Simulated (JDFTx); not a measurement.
# Energy of BaH2 along an even scaling of the cell

System: BaH2 (P6₃/mmc, 6 atoms in the cell).
Method: Kohn-Sham DFT of a periodic cell, PBEsol, PseudoDojo-SR-PBEsol-0.4.1-standard, no spin polarisation (JDFTx 1.7.0 (patched build)).

The 7 runs differ only in the geometry, by an even scaling of the cell at fixed fractional positions. The structure derives from a Materials Project entry.

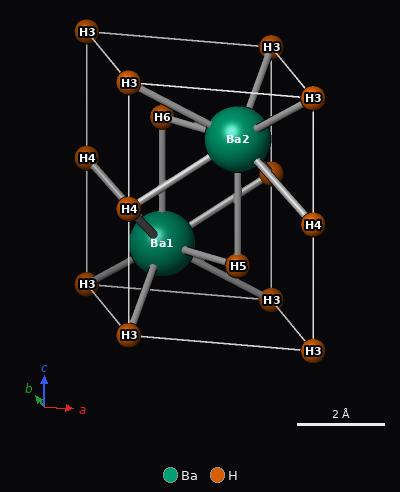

Figure 1. The structure of run 4 (ball-and-stick view of the cell of the calculation, seen slightly off an axis; atoms are numbered from 1 in the order of the input). An atom can appear more than once, as a periodic image.

### Input of run 4
```
lattice \
    8.4320053101    -4.2160026551     0.0000000000 \
    0.0000000000     7.3023308035     0.0000000000 \
    0.0000000000     0.0000000000    11.4428445996
coords-type Lattice
ion Ba     0.3333333333     0.6666666667     0.2500000000 1
ion Ba     0.6666666667     0.3333333333     0.7500000000 1
ion H      0.0000000000     0.0000000000     0.0000000000 1
ion H      0.0000000000     0.0000000000     0.5000000000 1
ion H      0.6666666667     0.3333333333     0.2500000000 1
ion H      0.3333333333     0.6666666667     0.7500000000 1

ion-species pseudo/Ba.upf
ion-species pseudo/H.upf
elec-cutoff 36 288
elec-ex-corr gga-PBEsol
kpoint-folding 7 7 5
elec-smearing Fermi 0.0018374661
elec-n-bands 18
electronic-SCF nIterations 100 energyDiffThreshold 1e-09
electronic-minimize nIterations 30 energyDiffThreshold 1e-7
forces-output-coords Cartesian

dump-name run.$VAR
dump End Ecomponents EigStats BandEigs Kpoints Forces Stress
```

Command:
```bash
jdftx -c 1 -i BaH2.in -o BaH2.out
```

Run 2 differs from it as follows:
```diff
-    8.4320053101    -4.2160026551     0.0000000000 \
-    0.0000000000     7.3023308035     0.0000000000 \
-    0.0000000000     0.0000000000    11.4428445996
+    8.3180453226    -4.1590226613     0.0000000000 \
+    0.0000000000     7.2036385594     0.0000000000 \
+    0.0000000000     0.0000000000    11.2881926064
```

### Results, with one run withheld

```tsv
run	volume per atom (Å³)	free energy per atom, from the lowest run given (meV)	pressure (GPa)	gap on the mesh (eV)
1	16.357	0.00	0.06	1.73
2	16.705	?	?	?
3	17.053	2.97	−1.41	1.71
4	17.401	6.69	−2.03	1.70
5	17.749	11.70	−2.60	1.69
6	18.097	17.88	−3.11	1.68
7	18.445	25.13	−3.58	1.68
```

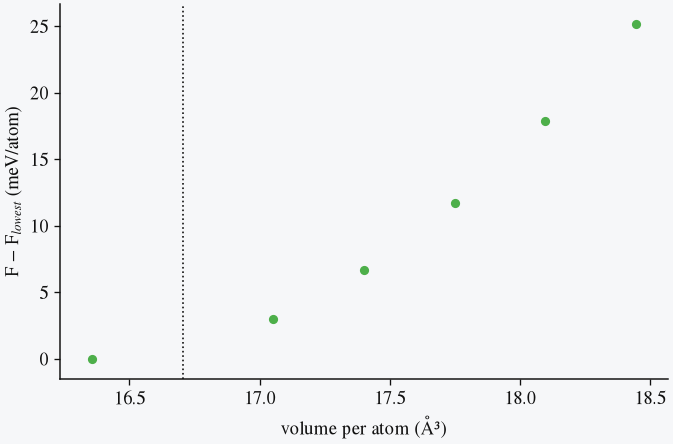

Figure 2. Free energy per atom of the runs given; the dotted line marks run 2.

Fit the runs given and predict run 2.

A cubic polynomial in V^(−2/3) (the Birch–Murnaghan form), fitted to the 6 runs given, misses them by under 0.01 meV per atom. With x = V^(−2/3) − 0.14839 Å⁻², it reads F = 7.9069 − 2402.2 x + 1.8312e+05 x² − 1.2707e+05 x³ (meV per atom). At run 2 it gives 0.69 meV per atom, and the run itself gives 0.69. The slope of the fit gives a pressure −dF/dV of −0.70 GPa there, and the run prints −0.71 GPa. The fit has its minimum at 16.388 Å³ per atom, where V d²F/dV² gives 37.7 GPa. Cell shape and fractional positions are held, so this is the stiffness under even scaling; the relaxed bulk modulus wasn't computed. The gap on the mesh goes, without turning, from 1.73 eV in run 1 to 1.68 eV in run 7; run 2 has 1.72 eV. These are gaps of this functional on this mesh, which can miss the band edges; they aren't the measured gap.

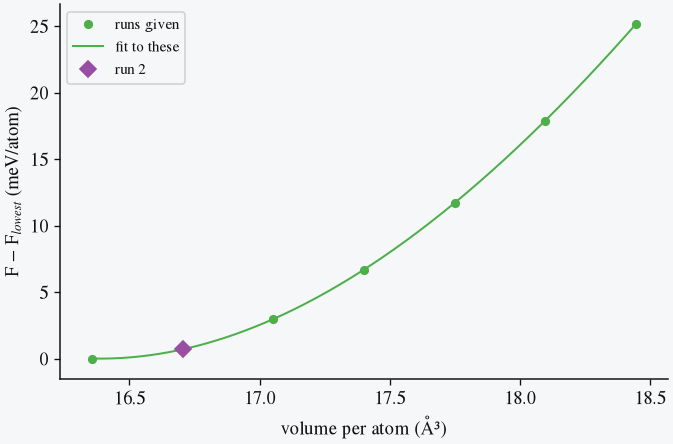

Figure 3. The fit and the withheld run.

### Some lines of the output (run 2)
```
[...]
elec-smearing Fermi 0.00183747
unit cell volume = 676.391
     Etot =      -53.8625661101092206
        F =      -53.8625661102160223
	HOMO-LUMO gap: +0.063272
	Optical gap  : +0.094027 at state 1 ( [ +0.000000 +0.000000 +0.200000 ] spin 0 )
```

Cost: 7 timed runs behind this (PBEsol equation of state; inputs of 6 atoms) needed 2.4 to 2.7 min of wall time each (median 2.6 min), on one thread of Arm Neoverse V2. The hosts were shared with other jobs.
